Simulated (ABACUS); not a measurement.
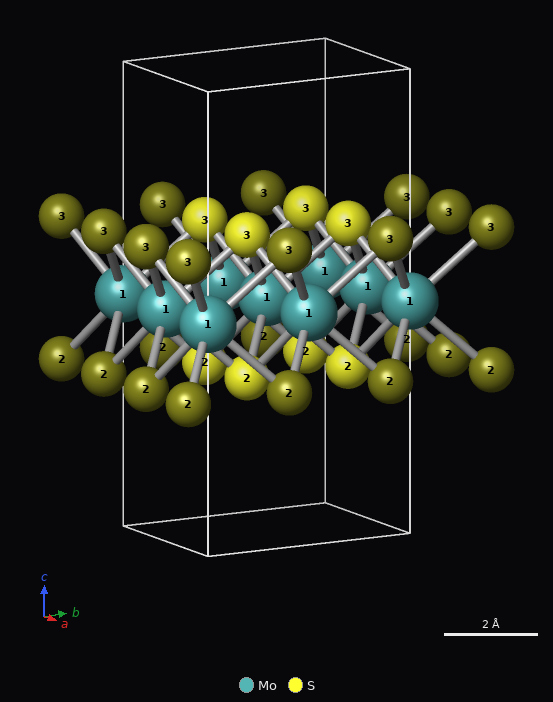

*The structure (ball-and-stick view of the 2 × 2 repeat of the cell, with the vacuum cut short, seen slightly off an axis; neighbours outside the cell are drawn fainter; atoms are numbered from 1 in the order of the input). An atom can appear more than once, as a periodic image.*

Near neighbours in the periodic cell (some may lie outside the picture): Mo has 6 S at 2.41 Å; S has 3 Mo at 2.41 Å.

# Electronic-structure run, with input and output: MoS2 (part 1 of 2)

MoS2 (P-6m2, 3 atoms in the cell), computed with Kohn-Sham DFT of a periodic cell, LDA, GBRV ultrasoft 1.5 LDA, no spin polarisation (ABACUS 3.10.1).

The structure derives from a Materials Project entry. It belongs to a series of runs on one base structure; here: bands on the converged density.

**Input file**
```
INPUT_PARAMETERS
suffix              MoS2
calculation         nscf
basis_type          pw
pseudo_dir          ./
symmetry            -1
dft_functional      pz
ecutwfc             40.0
pseudo_rcut         10
nspin               1
nbands              23
ks_solver           dav
smearing_method     fd
smearing_sigma      0.00367493
scf_thr             1e-08
scf_nmax            100
mixing_type         broyden
mixing_beta         0.7
ecutrho             320.0
init_chg            file
pw_diag_thr         1e-07
out_band            1
kpar                4
```

**File STRU**
```
ATOMIC_SPECIES
Mo 95.9500 mo_lda_v1.uspp.F.UPF
S 32.0600 s_lda_v1.4.uspp.F.UPF

LATTICE_CONSTANT
1.8897261246

LATTICE_VECTORS
3.1841260822 0.0000000000 0.0000000000
-1.5920630411 2.7575340760 0.0000000000
0.0000000000 0.0000000000 17.3345999500

ATOMIC_POSITIONS
Direct

Mo
0.0
1
0.0000000000 0.0000000000 0.0000000000 1 1 1

S
0.0
2
0.3333333333 0.6666666667 0.9105070200 1 1 1
0.3333333333 0.6666666667 0.0894929800 1 1 1
```

**File KPT**
```
K_POINTS
12
Line
0.00000000 0.00000000 0.00000000 10 // G
0.50000000 0.00000000 0.00000000 10 // M
0.33333333 0.33333333 0.00000000 10 // K
0.00000000 0.00000000 0.00000000 10 // G
0.00000000 0.00000000 0.50000000 10 // A
0.50000000 0.00000000 0.50000000 10 // L
0.33333333 0.33333333 0.50000000 10 // H
0.00000000 0.00000000 0.50000000 1 // A
0.50000000 0.00000000 0.50000000 10 // L
0.50000000 0.00000000 0.00000000 1 // M
0.33333333 0.33333333 0.00000000 10 // K
0.33333333 0.33333333 0.50000000 1 // H
```

Launch command:
```bash
OMP_NUM_THREADS=1 mpirun -np 4 abacus > log
```

**What the program printed**
```
ABACUS v3.10.1

               Atomic-orbital Based Ab-initio Computation at UStc

 ------------------------------------------------------------------------------------

 READING GENERAL INFORMATION
                           global_out_dir = OUT.MoS2/
                           global_in_card = INPUT
                               pseudo_dir = ./
                              orbital_dir =
                                    DSIZE = 4
                                    GSIZE = 1

 READING UNITCELL INFORMATION
                                    ntype = 2
                  lattice constant (Bohr) = 1.88973
              lattice constant (Angstrom) = 1

 READING ATOM TYPE 1
                               atom label = Mo
                      L=0, number of zeta = 1
                      L=1, number of zeta = 1
                      L=2, number of zeta = 1
             number of atom for this type = 1

 READING ATOM TYPE 2
                               atom label = S
                      L=0, number of zeta = 1
                      L=1, number of zeta = 1
                      L=2, number of zeta = 1
             number of atom for this type = 2

                        TOTAL ATOM NUMBER = 3
DIRECT COORDINATES
    atom                   x                   y                   z     mag                  vx                  vy                  vz
taud_Mo1            0.0000000000        0.0000000000        0.0000000000  0.0000        0.0000000000        0.0000000000        0.0000000000
taud_S1            0.3333333333        0.6666666667        0.9105070200  0.0000        0.0000000000        0.0000000000        0.0000000000
taud_S2            0.3333333333        0.6666666667        0.0894929800  0.0000        0.0000000000        0.0000000000        0.0000000000

                          Volume (Bohr^3) = 1027.12
                             Volume (A^3) = 152.203

 Lattice vectors: (Cartesian coordinate: in unit of a_0)
             +3.18413                  +0                  +0
             -1.59206            +2.75753                  +0
                   +0                  +0            +17.3346
 Reciprocal vectors: (Cartesian coordinate: in unit of 2 pi/a_0)
            +0.314058           +0.181321                  -0
                   -0           +0.362643                  -0
                   +0                  -0          +0.0576881
 The esolver type has been set to : ksdft_pw

                PAO radial cut off (Bohr) = 10

 Read in pseudopotential file is mo_lda_v1.uspp.F.UPF
                     pseudopotential type = US
          exchange-correlation functional = PZ
                 nonlocal core correction = 1
                        valence electrons = 14
                                     lmax = 2
                           number of zeta = 5
                     number of projectors = 6
                           L of projector = 0
                           L of projector = 0
                           L of projector = 1
                           L of projector = 1
                           L of projector = 2
                           L of projector = 2
                PAO radial cut off (Bohr) = 10

 Read in pseudopotential file is s_lda_v1.4.uspp.F.UPF
                     pseudopotential type = US
          exchange-correlation functional = PZ
                 nonlocal core correction = 1
                        valence electrons = 6
                                     lmax = 2
                           number of zeta = 2
                     number of projectors = 6
                           L of projector = 0
                           L of projector = 0
                           L of projector = 1
                           L of projector = 1
                           L of projector = 2
                           L of projector = 2
     initial pseudo atomic orbital number = 21

 SETUP THE ELECTRONS NUMBER
            electron number of element Mo = 14
      total electron number of element Mo = 14
             electron number of element S = 6
       total electron number of element S = 12
            AUTOSET number of electrons:  = 26
                           occupied bands = 13
                                   NBANDS = 23
                                   NLOCAL = 27

%%%%%%%%%%%%%%%%%%%%%%%%%%%%%%%%%%%%%%%%%%%%%%%%%%%%%%%%%%%%%%%%%%%%%%%%%%%%%%%%%%%%%%%%%%%%%%%%%%%%%%%%%%
 Warning: the number of valence electrons in pseudopotential > 6 for Mo: [Kr] 4d5 5s1
 Pseudopotentials with additional electrons can yield (more) accurate outcomes, but may be less efficient.
 If you're confident that your chosen pseudopotential is appropriate, you can safely ignore this warning.
%%%%%%%%%%%%%%%%%%%%%%%%%%%%%%%%%%%%%%%%%%%%%%%%%%%%%%%%%%%%%%%%%%%%%%%%%%%%%%%%%%%%%%%%%%%%%%%%%%%%%%%%%%

 SETUP THE PLANE WAVE BASIS
 energy cutoff for charge/potential (unit:Ry) = 160
            fft grid for charge/potential = [ 25, 25, 135 ]
                        fft grid division = [ 1, 1, 1 ]
        big fft grid for charge/potential = [ 36, 36, 192 ]
                                     nbxx = 248832
                                     nrxx = 84375

 SETUP PLANE WAVES FOR CHARGE/POTENTIAL
                    number of plane waves = 34955
                         number of sticks = 397

 PARALLEL PW FOR CHARGE/POTENTIAL
     PROC   COLUMNS(POT)             PW
        1            397          34955
 --------------- sum -------------------
        1            397          34955
                            number of |g| = 1856
                                  max |g| = 14.4726
                                  min |g| = 0

 energy cutoff for dense charge/potential (unit:Ry) = 320
      fft grid for dense charge/potential = [ 36, 36, 192 ]
                                     nrxx = 248832

 SETUP PLANE WAVES FOR dense CHARGE/POTENTIAL
                    number of plane waves = 99283
                         number of sticks = 805

 PARALLEL PW FOR dense CHARGE/POTENTIAL
     PROC   COLUMNS(POT)             PW
        1            805          99283
 --------------- sum -------------------
        1            805          99283
                            number of |g| = 4715
                                  max |g| = 28.9453
                                  min |g| = 0

----------- Double Check Mixing Parameters Begin ------------
mixing_type: broyden
mixing_beta: 0.7
mixing_gg0: 1
mixing_gg0_min: 0.1
mixing_ndim: 8
----------- Double Check Mixing Parameters End ------------

 SETUP K-POINTS
                                    nspin = 1
                                   nkstot = 93
K-POINTS DIRECT COORDINATES
 KPOINTS    DIRECT_X    DIRECT_Y    DIRECT_Z  WEIGHT
       1  0.00000000  0.00000000  0.00000000  1.0000
       2  0.05000000  0.00000000  0.00000000  1.0000
       3  0.10000000  0.00000000  0.00000000  1.0000
       4  0.15000000  0.00000000  0.00000000  1.0000
       5  0.20000000  0.00000000  0.00000000  1.0000
       6  0.25000000  0.00000000  0.00000000  1.0000
       7  0.30000000  0.00000000  0.00000000  1.0000
       8  0.35000000  0.00000000  0.00000000  1.0000
       9  0.40000000  0.00000000  0.00000000  1.0000
      10  0.45000000  0.00000000  0.00000000  1.0000
      11  0.50000000  0.00000000  0.00000000  1.0000
      12  0.48333333  0.03333333  0.00000000  1.0000
      13  0.46666667  0.06666667  0.00000000  1.0000
      14  0.45000000  0.10000000  0.00000000  1.0000
      15  0.43333333  0.13333333  0.00000000  1.0000
      16  0.41666666  0.16666666  0.00000000  1.0000
      17  0.40000000  0.20000000  0.00000000  1.0000
      18  0.38333333  0.23333333  0.00000000  1.0000
      19  0.36666666  0.26666666  0.00000000  1.0000
      20  0.35000000  0.30000000  0.00000000  1.0000
      21  0.33333333  0.33333333  0.00000000  1.0000
      22  0.30000000  0.30000000  0.00000000  1.0000
      23  0.26666666  0.26666666  0.00000000  1.0000
      24  0.23333333  0.23333333  0.00000000  1.0000
      25  0.20000000  0.20000000  0.00000000  1.0000
      26  0.16666666  0.16666666  0.00000000  1.0000
      27  0.13333333  0.13333333  0.00000000  1.0000
      28  0.10000000  0.10000000  0.00000000  1.0000
      29  0.06666667  0.06666667  0.00000000  1.0000
      30  0.03333333  0.03333333  0.00000000  1.0000
[... 63 further k points ...]

           k-point number in this process = 24
       minimum distributed K point number = 23

[... K-POINTS CARTESIAN COORDINATES: 24 rows ...]

[... K-POINTS DIRECT COORDINATES: 24 rows ...]

 SETUP PLANE WAVES FOR WAVE FUNCTIONS
     energy cutoff for wavefunc (unit:Ry) = 40
              fft grid for wave functions = [ 25, 25, 135 ]
                    number of plane waves = 6025
                         number of sticks = 121

 PARALLEL PW FOR WAVE FUNCTIONS
     PROC   COLUMNS(POT)             PW
        1            121           6025
 --------------- sum -------------------
        1            121           6025

 SETUP NONLOCAL PSEUDOPOTENTIALS IN PLANE WAVE BASIS
 Mo non-local projectors:
 projector 1 L=0
 projector 2 L=0
 projector 3 L=1
 projector 4 L=1
 projector 5 L=2
 projector 6 L=2
 S non-local projectors:
 projector 1 L=0
 projector 2 L=0
 projector 3 L=1
 projector 4 L=1
 projector 5 L=2
 projector 6 L=2
      TOTAL NUMBER OF NONLOCAL PROJECTORS = 54

 Init Non-Local PseudoPotential table :
 Init Non-Local-Pseudopotential done.

                                     npwx = 4446

 Make real space PAO into reciprocal space.
       max mesh points in Pseudopotential = 725
     dq(describe PAO in reciprocal space) = 0.01
                                    max q = 763

 number of pseudo atomic orbitals for Mo is 5
WARNING: norm of atomic wavefunction # 3 of atomic type Mo is 0.999995, renormalized
WARNING: norm of atomic wavefunction # 4 of atomic type Mo is 0.999798, renormalized
WARNING: norm of atomic wavefunction # 5 of atomic type Mo is 0.99134, renormalized
```
